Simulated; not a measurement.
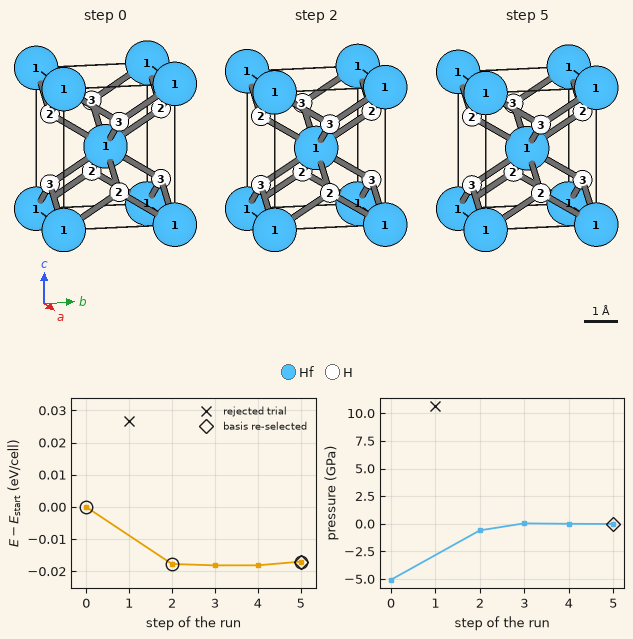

Frames of a relaxation of a crystal of HfH$_{2}$ (set up in I4/mmm), marked on the history of the run. The picture is a ball-and-stick view of the conventional cell (2 times the calculation's cell), seen slightly off an axis. Lengths and directions refer to the drawn axes.

The calculation used DFT PBEsol, scalar-relativistic, plane waves, PAW.

The input:
```yaml
crystal:
  lattice:
    - [-1.739, 1.739, 2.1805]
    - [1.739, -1.739, 2.1805]
    - [1.739, 1.739, -2.1805]
  atoms:
    - { symbol: Hf, position: [0.0, 0.0, 0.0] }
    - { symbol: H, position: [0.75, 0.25, 0.5] }
    - { symbol: H, position: [0.25, 0.75, 0.5] }
basis:
  ecutwfc: 420
kpoints:
  mp_grid: { grid: [16, 16, 16] }
hamiltonian:
  xc: pbesol
scf:
  occupations: { method: gaussian, width: 0.1 }
output:
  forces: true
  stress: true
  eigenvalues: true
  write_density: true
  write_potential: true
  elf: true
  volumetric_format: npy
relax:
  adjacent_minimum: "off"
  f_tol: 0.005
  max_steps: 80
  cell: { stress_tol: 0.05 }
```

Command:
```bash
dft run input.yaml --threads 1 --pin off --max-ram 2560MiB --backend cpu --events-out ev --progress --plain --runs-dir out
```

**Describe the path.**

No atom moves by more than 0.005 Å relative to the cell. The volume changes by −3.6 %, with a = b 3.478 → 3.464 Å (−0.4 %), c 4.361 → 4.238 Å (−2.8 %). Some distances before and after: Hf1–Hf1 3.287 → 3.239 Å, Hf1–H2 2.053 → 2.030 Å, Hf1–Hf1 (another image) 3.478 → 3.464 Å. The space group stays I4/mmm (No. 139). The energy falls by 17.0 meV per cell of the calculation in 3 accepted moves (5 points after the start). All forces vanish by symmetry, so only the cell relaxes. Pressure: −5.07 GPa at the start and −0.02 GPa at the end. The line search rejected the trial step at point 1 of the run, counted from 0. The SCF was repeated once at an unchanged geometry on a basis and grid sized afresh for the cell, which shifted the energy by 1.1 meV per cell of the calculation at most. Energy changes below include the shifts from bases selected anew. From step 0 to 2: volume −3.2 %, energy −17.7 meV per cell of the calculation. From step 2 to 5: volume −0.4 %, energy +0.7 meV per cell of the calculation.

| step | E − E(0), meV/atom | pressure, GPa | volume, Å³/atom | note |
| --- | --- | --- | --- | --- |
| 0 | 0.00 | -5.07 | 8.792 |  |
| 1 | 8.92 | 10.62 | 7.979 | rejected |
| 2 | -5.91 | -0.60 | 8.512 |  |
| 3 | -6.05 | 0.04 | 8.474 |  |
| 4 | -6.05 | 0.00 | 8.476 |  |
| 5 | -5.66 | -0.02 | 8.476 | same geometry, new basis |

Run time: a run of the PBEsol cell relaxation behind this (3 atoms in its input) took 67 s (wall time) on one thread of Arm Neoverse V1, with a peak memory of 0.44 GiB. The host was shared with other jobs. The program was a development build.
